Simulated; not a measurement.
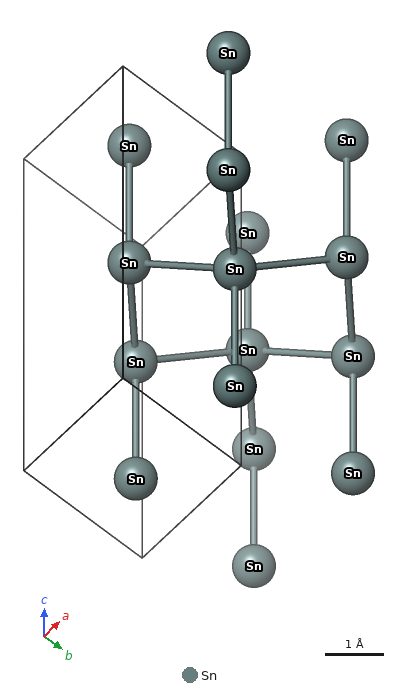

The starting point is a symmetric starting cell of Sn (made from another compound by putting Sn in place of C). A ball-and-stick model of the cell of the calculation, repeated 2 × 2 × 1 with one cell outlined, seen from a free direction.

Theory: DFT PBE, scalar-relativistic, plane waves, PAW. (plane-wave cutoff 420 eV; k-point mesh 15 × 15 × 8; occupations gaussian; smearing width 0.1 eV; no spin polarisation)

Now this is done to it. All lengths are scaled by −1.9 % (volume −5.5 %), the atoms keeping their fractional coordinates. No relaxation follows. The starting cell wasn't computed here and needn't be at equilibrium, so the pressure needn't be due to the change alone.

Question: What is the effect?

Answer: The pressure is 138.5 GPa (not all of it need come from the change, since the unchanged cell can be under pressure at this level too). The principal stresses (compression positive) are 142.4 GPa along c and 136.5 GPa across it. The largest forces, 0.16 eV/Å, act on 4 Sn atoms of the calculation's cell. Some distances before and after: Sn–Sn 2.313 → 2.270 Å. The space group stays P6_3/mmc (No. 194).

The changed structure in the same view:

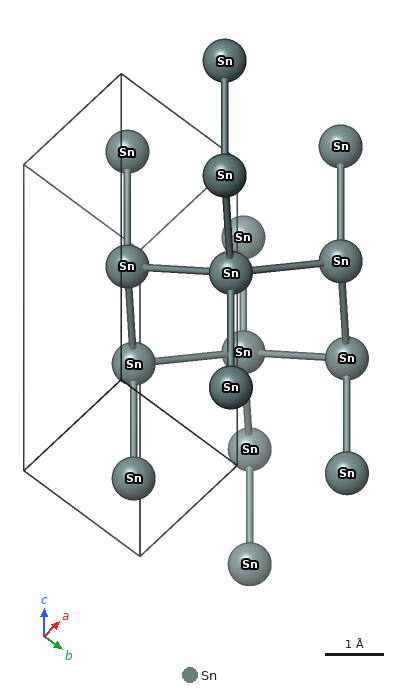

Timing: the PBE single point behind this (4 atoms in its input) took 29 s of wall time on one thread (processor not recorded). Command: `dft run input.yaml --threads 1 --pin off --max-ram 1331MiB --backend cpu --events-out ev --progress --plain --runs-dir out`. The program was a development build.
